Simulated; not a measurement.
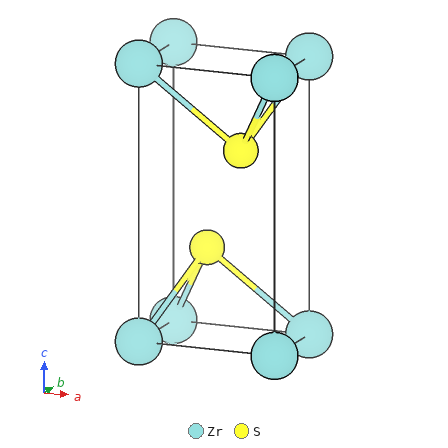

System: ZrS₂, space group P-3m1 (No. 164). The picture shows the conventional cell.

Structure:
```cif
data_structure
_symmetry_space_group_name_H-M 'P 1'
_symmetry_Int_Tables_number 1
_cell_length_a 3.2713
_cell_length_b 3.2713
_cell_length_c 5.0884
_cell_angle_alpha 90.000
_cell_angle_beta 90.000
_cell_angle_gamma 120.000
_cell_volume 47.16
loop_
_atom_site_label
_atom_site_type_symbol
_atom_site_fract_x
_atom_site_fract_y
_atom_site_fract_z
_atom_site_occupancy
Zr1 Zr 0.00000 0.00000 0.00000 1
S1 S 0.33333 0.66667 0.30472 1
S2 S 0.66667 0.33333 0.69528 1
```

Computed with an electronic-structure code: harmonic phonon frequencies at the zone centre with atoms at rest in the given cell, without the long-range term of polar modes, the three translations left out, imaginary frequencies are negative; plane waves with PAW datasets, Γ-centred k mesh. Level: PBE with D3(BJ), no spin polarisation.

- wave cutoff: 420 eV
- k mesh: 12×12×8
- occupations: Fermi–Dirac
- smearing width: 0.15 eV
- pressure: 30 GPa
- phonon method: linear response

Predict the zone-centre optical phonon frequencies (the three acoustic modes are left out).

No frequency is imaginary, so the structure is stable to these displacements (zone-boundary modes weren't tested here). The highest mode lies at 430.7 cm⁻¹. The optical modes lie at 230.5 (×2), 272.2 (×2), 424.9, 430.7 cm⁻¹.

| frequency (cm⁻¹) |
| --- |
| 230.5 |
| 230.5 |
| 272.2 |
| 272.2 |
| 424.9 |
| 430.7 |

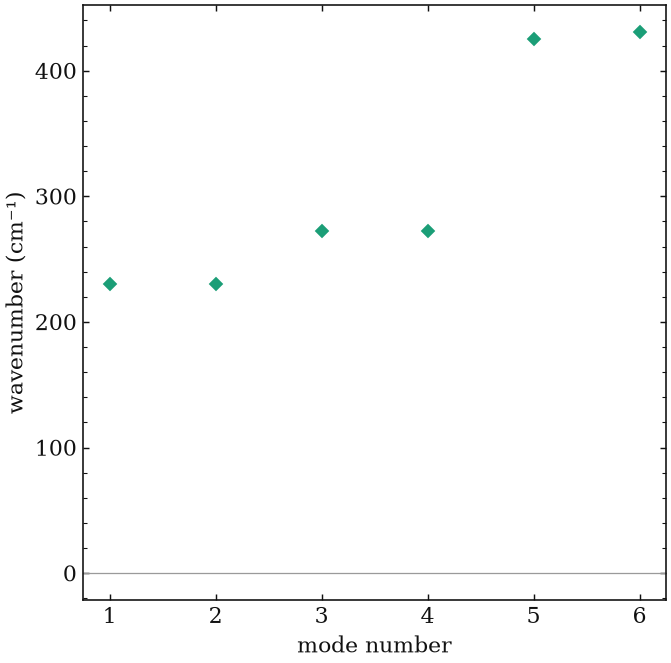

Limits of the calculation: metal sensitive to the k mesh.

Timing: the PBE+D3(BJ) phonon run behind this took 2.6 min of wall time on one thread of Intel Xeon at 2.5 GHz (Skylake/Cascade Lake), with a peak memory of 1.1 GiB. Launch command: `dft run input.yaml --threads 1 --pin off --max-ram 3072MiB --backend cpu --events-out ev --progress --plain --runs-dir out`. The host was shared with other jobs. The program was a development build.
